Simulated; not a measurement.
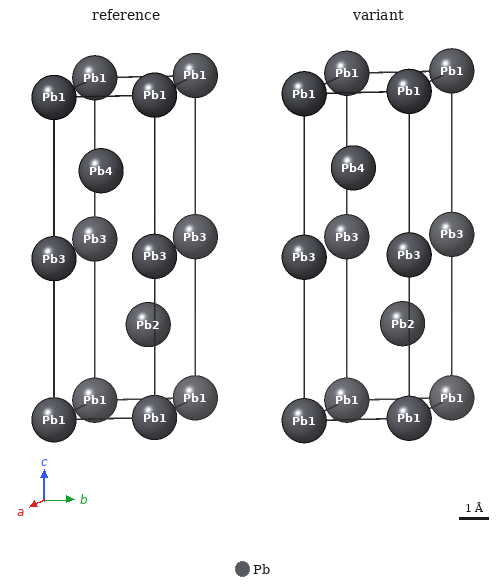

Left: a symmetric starting cell of Pb. Right: the same structure after one change, at the same scale. Style: spheres-only. Shown: the cell of the calculation, slightly off an axis.

Method: DFT PBE, scalar-relativistic, plane waves, PAW. (plane-wave cutoff 420 eV; k-point mesh 15 × 15 × 4; occupations gaussian; smearing width 0.1 eV; no spin polarisation)

Q: Which change leads from the left to the right?

A: The cell is strained by +1.4 % along c and +4.4 % across it (volume +10.6 %), the atoms keeping their fractional coordinates. No relaxation follows. The starting cell wasn't computed here and needn't be at equilibrium, so pressure and forces aren't due to the change alone.

Q: How do the computed properties respond?

A: Among the bonded contacts that change: Pb–Pb 3.523 → 3.607 to 3.680 Å. The space group stays P6_3/mmc (No. 194). The pressure is −2.2 GPa (not all of it need come from the change, since the unchanged cell can be under pressure at this level too). The principal stresses (compression positive) are −1.5 GPa along c and −2.6 GPa across it. All forces vanish by symmetry.

Timing: the PBE single point behind this (4 atoms in its input) took 40 s of wall time on one thread (processor not recorded). Command: `dft run input.yaml --threads 1 --pin off --max-ram 1331MiB --backend cpu --events-out ev --progress --plain --runs-dir out`. The program was a development build.
